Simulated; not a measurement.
**Run report: Mo, geometry relaxation (part 2 of 3)**

The same run, continued: Mo (slab, 16 atoms in the cell); DFT PBE+D3(BJ), scalar-relativistic, plane waves, PAW, no spin polarisation; cutoff 420 eV, 6×6×1 k-mesh, Gaussian smearing of 0.1 eV. The structure derives from an entry of the Crystallography Open Database. The input holds or restrains some coordinates. It belongs to a series of runs on one base structure; here: clean slab, lower half held.

Geometry of the input (Å; fractional positions):
```
5.4217  0.0000  0.0000
-1.8072  5.1116  0.0000
0.0000  0.0000  23.6402
Mo 0.2500  0.2500  0.3596
Mo 0.2500  0.7500  0.3596
Mo 0.7500  0.2500  0.3596
Mo 0.7500  0.7500  0.3596
Mo 0.5000  0.5000  0.4532
Mo 0.5000  0.0000  0.4532
Mo -0.0000  0.5000  0.4532
Mo 0.0000  0.0000  0.4532
Mo 0.7500  0.7500  0.5468
Mo 0.7500  0.2500  0.5468
Mo 0.2500  0.7500  0.5468
Mo 0.2500  0.2500  0.5468
Mo 0.0000  0.0000  0.6404
Mo -0.0000  0.5000  0.6404
Mo 0.5000  0.0000  0.6404
Mo 0.5000  0.5000  0.6404
```

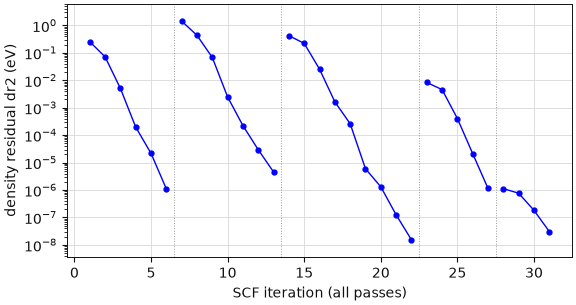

Convergence of the self-consistent field: density residual dr2 against the SCF iteration. The dotted lines part the SCF passes of the relaxation: geometry steps, rejected trials and re-solves on a re-selected basis. The 5 passes take 4 to 9 iterations each, 31 in all.

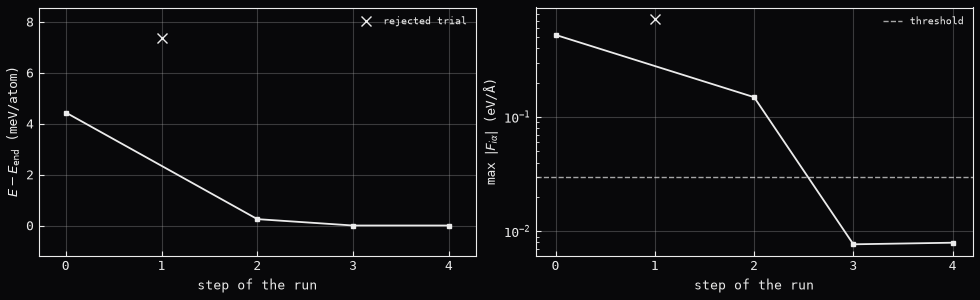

Progress of the restrained relaxation, step by step (the first geometry is step 0 here and step 1 in the log).

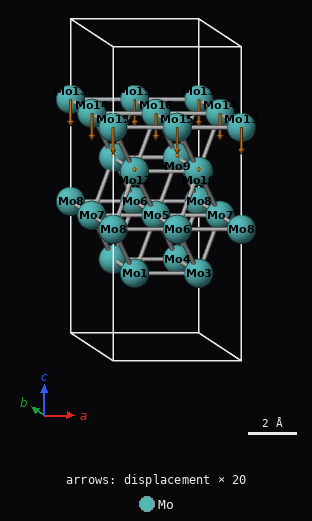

The starting structure with the displacements as orange arrows, magnified 20 times (ball-and-stick view of the cell of the calculation, with the vacuum cut short, seen slightly off an axis). Over 4 geometry steps the energy falls by 4.4 meV per atom. The largest force component left free by the constraints goes from 0.52 to 0.0079 eV/Å. The line search rejected the trial step at point 1 (counted from 0) and went back. The largest moves, 0.060 Å, are those of Mo13, Mo14, Mo15 and Mo16. The cell stays as it was. Among the contacts that change: Mo10–Mo14 2.711 → 2.654 Å, Mo5–Mo12 2.711 → 2.719 Å. (Atoms are counted from 1 in the order of the input.)

```
WARN: The output density's exchange-correlation potential varies sharply where the density is thin. Do not read a vacuum level from v_tot or v_xc, or from such a field of the output density. On a cell that repeats whose density bears no net charge and no dipole along the vacuum's axis use v_es (v_loc + v_h of the components); under efield.dipole_correction with no amplitude use v_es + v_field, which holds any external_charges[].barrier, or the levels of the report's work_function block, which leave it out; under a non-zero efield.amplitude the vacuum is tilted and has no level; on a cell that repeats and bears such a dipole with no correction it is tilted too, and efield.dipole_correction with no amplitude gives each side of its ramp a level where efield: is served; in a cell that repeats whose density bears a net charge (total_charge, or a fill off its count) it is curved and has none; of a slab under crystal.periodic whose density bears no net charge use v_es, which has a level on each side, short of where the two are joined; of another it falls or rises all the way out and has none; of a slab beside external_charges read slab_vacuum_level instead, which it has where they leave it neutral. The grid or the basis barely resolves most such structure, and the values can differ between equally converged runs; as a rule a tighter scf.convergence.dr2_threshold does not remove it. Where the density itself ripples (under the LDA too) a higher basis.ecutwfc lessens it. The files hold the spikes' plane waves up to the density's cutoff. Files: v_tot_of_output_density and the like, and their columns of v_z.tsv (output.write_potential); v_xc_of_output_density and the like, and their columns of v_comp_z.tsv (output.write_potential_components). Measured: with its Gaussian average of σ = 0.25 Å subtracted twice, the exchange-correlation potential is over 0.1 eV at 8 of the grid points where the equally averaged density (valence and model cores) is under 1e-3 e/Å³, and 0.132 eV at the most among them, at an averaged density of 7.0e-9 e/Å³. See output.write_potential in the manual, Limitations
SCF converged after 4 iterations
Free energy (F): -79295.124619 eV
Harris-Foulkes:  -79295.124619 eV  (|F-HF|=1.36e-8)
Internal energy: -79295.057549 eV  (E = F + TS)
E sigma→0 (E₀):  -79295.091084 eV
Entropy (-TS):   -0.067070 eV (-4.192 meV/atom)
Fermi energy:    5.269709 eV
Dipole field:    D = 0.003916 V/Å  (p = 0.014180 e·Å, saw-weighted, corrected)
Work function:   Φ+ = 4.6290 eV   Φ− = 4.7216 eV
Levels:          The Fermi level and band energies are counted from a zero that moves with the ramp; work functions are not
--- Per-component energies (eV) ---
  E_band       = -4408.341704
  E_kinetic    = 7045.871304
  E_local      = -272889.093702  (includes V_loc(G=0)·N_el)
  E_nonlocal   = 2293.239553
  E_hartree    = 132549.464184
  E_xc         = -2926.143892
  E_vxc        = -3650.868511  (∫ρ·V_xc dr)
  E_paw        = -51222.407927  (= ΣΔE_a)
  E_vpaw       = -2306.443335  (= ΣTr[D̂ρ^β])
  E_aug_tail   = 0.000713  (compensation charges beyond the density's cutoff)
  E_efield     = 0.000028  (sawtooth field / dipole correction)
  E_vefield    = 0.010864  (∫n·V_field dr)
  E_ewald      = 105862.565193
  E_disp       = -8.553003  (pairwise vdW)
  E_smearing   = -0.067070  (= −TS)
  E_closure    = 0.000000  (closes the sum)
  Σ components = -79295.124619   (vs F -79295.124619, Δ=0.00e0)
--- Forces (eV/Å), atoms counted from 1 ---
  atom   1  Mo    -0.00000000    -0.00000000     0.46472317
  atom   2  Mo     0.00000000     0.00000000     0.46472317
  atom   3  Mo     0.00000000     0.00000000     0.46472317
  atom   4  Mo     0.00000000    -0.00000000     0.46472317
  atom   5  Mo     0.00000000     0.00000000    -0.47741413
  atom   6  Mo    -0.00000000    -0.00000000    -0.47741413
  atom   7  Mo    -0.00000000    -0.00000000    -0.47741413
  atom   8  Mo    -0.00000000    -0.00000000    -0.47741413
  atom   9  Mo    -0.00000000    -0.00000000     0.00794481
  atom  10  Mo     0.00000000    -0.00000000     0.00794481
  atom  11  Mo     0.00000000    -0.00000000     0.00794481
  atom  12  Mo     0.00000000    -0.00000000     0.00794481
  atom  13  Mo     0.00000000     0.00000000     0.00468850
  atom  14  Mo     0.00000000     0.00000000     0.00468850
  atom  15  Mo     0.00000000     0.00000000     0.00468850
  atom  16  Mo    -0.00000000     0.00000000     0.00468850
  max |Σ_I F_I| component: 2.31e-4 eV/Å
--- Band table (eV; the first three rows and the last of 13) ---
  k-point 0: bands = ["-56.0925", "-55.9683", "-55.8607", "-55.8607", "-55.8568", "-55.8568", "-55.8184", "-55.7605", "-55.7405", "-55.7278", "-55.6385", "-55.6385", "-55.6350", "-55.6350", "-55.5296", "-55.5177", "-30.7867", "-30.7640", "-30.7640", "-30.7408", "-30.7408", "-30.6669", "-30.5909", "-30.4170", "-30.4170", "-30.3760", "-30.3760", "-30.3040", "-30.3030", "-30.2722", "-30.2548", "-30.2418", "-30.0789", "-29.9472", "-29.8366", "-29.8366", "-29.8164", "-29.8164", "-29.7858", "-29.7858", "-29.7818", "-29.7818", "-29.7636", "-29.7617", "-29.7348", "-29.7169", "-29.5849", "-29.5641", "-29.4443", "-29.4443", "-29.4217", "-29.4217", "-29.4093", "-29.3884", "-29.3817", "-29.3794", "-29.2662", "-29.2316", "-29.2088", "-29.2088", "-29.2020", "-29.2020", "-29.1069", "-29.1010", "-1.5902", "-0.3744", "-0.1192", "0.0218", "0.0443", "0.1037", "0.1339", "0.1339", "0.1611", "0.1611", "0.3923", "0.8312", "1.0426", "1.1589", "1.1589", "1.1960", "1.1960", "1.3252", "1.8494", "1.9264", "1.9264", "1.9304", "1.9304", "2.1854", "2.4068", "2.4068", "2.4102", "2.4102", "2.4751", "3.2630", "3.3073", "3.6723", "3.7216", "3.7383", "3.8251", "4.0060", "4.2287", "4.3435", "4.3435", "4.3658", "4.3658", "5.3705", "5.6323", "5.7873", "5.7898", "6.0529", "6.2637", "6.2637", "6.2653", "6.2878", "6.2878", "6.3738", "6.4367", "6.6701", "6.7326", "6.7917", "6.7917", "6.8120", "6.8120", "6.8944", "6.9348", "6.9485", "6.9485", "7.0008", "7.0008", "7.0150", "7.1111", "7.4511", "7.5893", "7.7015", "7.8391"]
  k-point 1: bands = ["-56.0796", "-55.9588", "-55.8887", "-55.8655", "-55.8525", "-55.8406", "-55.8229", "-55.7522", "-55.7350", "-55.7334", "-55.6465", "-55.6421", "-55.6312", "-55.6273", "-55.5369", "-55.5256", "-30.7429", "-30.7427", "-30.7158", "-30.7108", "-30.6757", "-30.6426", "-30.5555", "-30.4066", "-30.3726", "-30.3565", "-30.3187", "-30.3169", "-30.2904", "-30.2586", "-30.2367", "-30.2278", "-30.0802", "-29.9558", "-29.9393", "-29.9109", "-29.8316", "-29.8167", "-29.8011", "-29.7857", "-29.7744", "-29.7479", "-29.7409", "-29.7368", "-29.7194", "-29.6926", "-29.5726", "-29.5468", "-29.4959", "-29.4695", "-29.4526", "-29.4468", "-29.4258", "-29.4201", "-29.4044", "-29.3906", "-29.2854", "-29.2698", "-29.2684", "-29.2527", "-29.2122", "-29.1961", "-29.1408", "-29.1354", "-1.3659", "-0.1581", "0.0707", "0.1477", "0.2068", "0.2582", "0.2659", "0.2912", "0.3139", "0.3347", "0.6213", "1.0257", "1.1940", "1.2345", "1.2621", "1.3196", "1.4021", "1.4286", "1.9103", "1.9465", "1.9988", "2.0619", "2.0714", "2.1571", "2.4366", "2.5156", "2.5200", "2.5435", "2.5871", "3.2155", "3.2945", "3.5089", "3.5893", "3.6232", "3.7051", "3.9400", "4.0053", "4.0144", "4.0194", "4.1960", "4.4478", "5.0504", "5.2711", "5.4240", "5.7053", "5.7189", "5.8691", "5.9124", "5.9913", "6.0033", "6.2244", "6.2833", "6.3704", "6.3801", "6.4168", "6.4527", "6.5947", "6.5962", "6.7356", "6.7756", "6.9050", "6.9347", "6.9863", "6.9896", "6.9910", "7.1019", "7.1528", "7.2444", "7.2573", "7.2806", "7.3940"]
  k-point 2: bands = ["-56.0436", "-55.9366", "-55.9333", "-55.8687", "-55.8612", "-55.8345", "-55.8140", "-55.7551", "-55.7296", "-55.7141", "-55.6685", "-55.6615", "-55.6113", "-55.6060", "-55.5569", "-55.5473", "-30.6828", "-30.6522", "-30.6438", "-30.5762", "-30.5664", "-30.5268", "-30.5266", "-30.3861", "-30.3401", "-30.3065", "-30.3058", "-30.3000", "-30.2886", "-30.1586", "-30.1564", "-30.1342", "-30.0559", "-29.9907", "-29.9531", "-29.9373", "-29.9312", "-29.9247", "-29.8544", "-29.8488", "-29.8236", "-29.7104", "-29.6939", "-29.6850", "-29.6667", "-29.6260", "-29.5906", "-29.5730", "-29.5576", "-29.5491", "-29.5075", "-29.4959", "-29.4959", "-29.4879", "-29.4201", "-29.4169", "-29.4021", "-29.3962", "-29.3709", "-29.3460", "-29.2112", "-29.1882", "-29.1780", "-29.1745", "-0.7705", "0.2868", "0.3493", "0.4845", "0.5145", "0.5940", "0.7237", "0.7361", "0.7909", "0.8124", "1.1448", "1.2566", "1.3816", "1.4807", "1.5493", "1.6095", "1.7277", "1.7922", "2.0402", "2.0573", "2.1214", "2.1409", "2.3405", "2.3740", "2.5743", "2.5890", "2.7704", "2.9334", "2.9335", "3.0149", "3.0881", "3.1539", "3.3122", "3.3717", "3.4066", "3.5337", "3.5711", "3.6806", "3.6837", "4.1864", "4.3696", "4.4557", "4.7546", "4.7972", "4.8205", "4.9383", "4.9497", "5.1697", "5.3799", "5.6248", "5.8540", "5.8835", "6.0490", "6.1591", "6.2251", "6.3394", "6.3899", "6.4924", "6.5047", "6.5662", "6.5725", "6.6128", "6.6645", "6.6766", "6.7337", "6.8336", "6.9120", "6.9329", "7.0449", "7.1709", "7.2933"]
  k-point 12: bands = ["-55.9569", "-55.9569", "-55.8713", "-55.8713", "-55.8486", "-55.8486", "-55.8484", "-55.8484", "-55.6463", "-55.6463", "-55.6382", "-55.6382", "-55.6344", "-55.6344", "-55.6308", "-55.6308", "-30.4664", "-30.4664", "-30.4622", "-30.4622", "-30.4420", "-30.4420", "-30.1781", "-30.1781", "-30.1526", "-30.1526", "-30.1189", "-30.1189", "-30.0838", "-30.0838", "-30.0387", "-30.0387", "-30.0360", "-30.0360", "-29.9673", "-29.9673", "-29.9177", "-29.9177", "-29.8270", "-29.8270", "-29.7456", "-29.7456", "-29.7314", "-29.7314", "-29.7214", "-29.7214", "-29.7070", "-29.7070", "-29.7002", "-29.7002", "-29.6607", "-29.6607", "-29.6152", "-29.6152", "-29.5203", "-29.5203", "-29.5089", "-29.5089", "-29.4795", "-29.4795", "-29.4793", "-29.4793", "-29.3830", "-29.3830", "0.3489", "0.3489", "0.9991", "0.9991", "1.3164", "1.3164", "1.4240", "1.4240", "1.5054", "1.5054", "1.7294", "1.7294", "2.0040", "2.0040", "2.0466", "2.0466", "2.2046", "2.2046", "2.2536", "2.2536", "2.4746", "2.4746", "2.6863", "2.6863", "2.7781", "2.7781", "3.0616", "3.0616", "3.1632", "3.1632", "3.3181", "3.3181", "3.7741", "3.7741", "3.9203", "3.9203", "4.0514", "4.0514", "4.1686", "4.1686", "4.2537", "4.2537", "4.3960", "4.3960", "4.4509", "4.4509", "4.4747", "4.4747", "4.5830", "4.5830", "4.7260", "4.7260", "5.1522", "5.1522", "5.4592", "5.4592", "5.5514", "5.5514", "5.5805", "5.5805", "5.7933", "5.7933", "5.9280", "5.9280", "6.1541", "6.1541", "6.2028", "6.2028", "6.8175", "6.8175", "7.0877"]
--- Relaxed structure (5 steps of the walk, 4 accepted, 0 SCFs on fresh bases) ---
  F+E_penalty+E_count = -79295.12461906 eV   max|allowed force component| = 7.945e-3 eV/Å
  atoms:
    - { symbol: Mo, position: [0.25, 0.25000000000000006, 0.3595571372] }
    - { symbol: Mo, position: [0.25, 0.7500000000000001, 0.3595571372] }
    - { symbol: Mo, position: [0.75, 0.25000000000000006, 0.3595571372] }
    - { symbol: Mo, position: [0.75, 0.7500000000000001, 0.3595571372] }
    - { symbol: Mo, position: [0.5, 0.5000000000000001, 0.4531857124] }
    - { symbol: Mo, position: [0.5, 0.0, 0.4531857124] }
    - { symbol: Mo, position: [0.0, 0.5, 0.4531857124] }
    - { symbol: Mo, position: [0.0, 0.0, 0.4531857124] }
    - { symbol: Mo, position: [0.75, 0.7500000000000001, 0.5472619784272785] }
    - { symbol: Mo, position: [0.75, 0.25000000000000006, 0.5472619784272785] }
    - { symbol: Mo, position: [0.25, 0.7500000000000001, 0.5472619784272785] }
    - { symbol: Mo, position: [0.25, 0.25000000000000006, 0.5472619784272785] }
    - { symbol: Mo, position: [1.2466728830328656e-35, -1.224517669710022e-34, 0.6379104481160864] }
    - { symbol: Mo, position: [0.0, 0.5, 0.6379104481160864] }
    - { symbol: Mo, position: [0.5, 0.0, 0.6379104481160864] }
    - { symbol: Mo, position: [0.5, 0.5000000000000001, 0.6379104481160864] }
```

Run time: a run of the PBE+D3(BJ) relaxation behind this (16 atoms in its input) took 5.4 min (wall time) on 2 threads of AMD EPYC 7R43 (Zen 3), with a peak memory of 1.7 GiB. The command was `dft run input.yaml --threads 2 --pin off --max-ram 5120MiB --backend cpu --events-out ev --progress --plain --runs-dir out`. The host was shared, so the time is rough. The program was a development build.
